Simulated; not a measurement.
System: ScPt$_{3}$.

Input

```
crystal:
  lattice:
    - [3.8977426496, 0.0, 0.0]
    - [0.0, 3.8977426496, 0.0]
    - [0.0, 0.0, 3.8977426496]
  atoms:
    - { symbol: Sc, position: [0.0, 0.0, 0.0] }
    - { symbol: Pt, position: [0.0, 0.5, 0.5] }
    - { symbol: Pt, position: [0.5, 0.0, 0.5] }
    - { symbol: Pt, position: [0.5, 0.5, 0.0] }
basis:
  ecutwfc: 420
kpoints:
  mp_grid: { grid: [10, 10, 10] }
hamiltonian:
  xc: lda
scf:
  occupations: { method: fermi_dirac, width: 0.15 }
output:
  forces: true
  stress: true
  eigenvalues: true
  write_density: true
  write_potential: true
  elf: true
  volumetric_format: npy
```

Command:

```sh
dft run input.yaml --threads 1 --pin off --max-ram 3072MiB --backend cpu --events-out ev --progress --plain --runs-dir out
```

Below, planes, directions and counts refer to the conventional cell (a = 3.90 Å, b = 3.90 Å, c = 3.90 Å, α = 90.00°, β = 90.00°, γ = 90.00°).

Space group Pm-3m; changed on purpose from its base cell (volume × 0.98, shape and atoms relaxed); computed pressure about 5 GPa in this cell; computed without spin polarisation.

The calculation used DFT LDA, scalar-relativistic, plane waves, PAW.

Predict the valence pseudo-density and electron localisation function between the atoms.

Sc–Pt (2.76 Å): ρ at the midpoint is about 0.3 e/Å³, with its minimum of 0.26 e/Å³ about 1.2 Å from Sc; the ELF is about 0.25 at the midpoint: no localised pair shows between them.

Metal or insulator at this level of theory?

It has no gap at the Fermi level in this calculation.

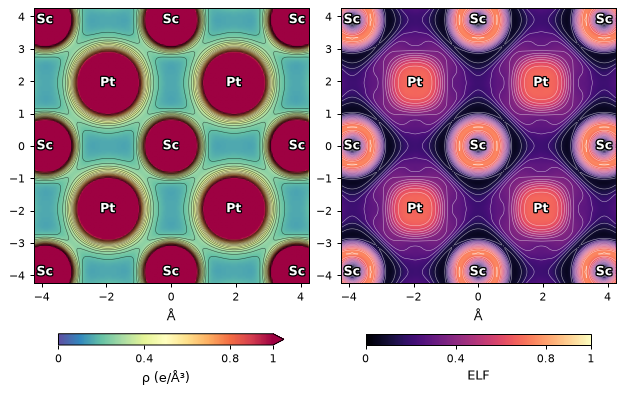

Computed valence pseudo-density and electron localisation function on the (001) plane of the conventional cell, in this order. 

Run time: a run of the LDA single point behind this (4 atoms in its input) needed 8 s of wall time on one thread of Arm Neoverse V1, with a peak memory of 0.38 GiB. The host was shared, so the time is rough. The program was a development build.
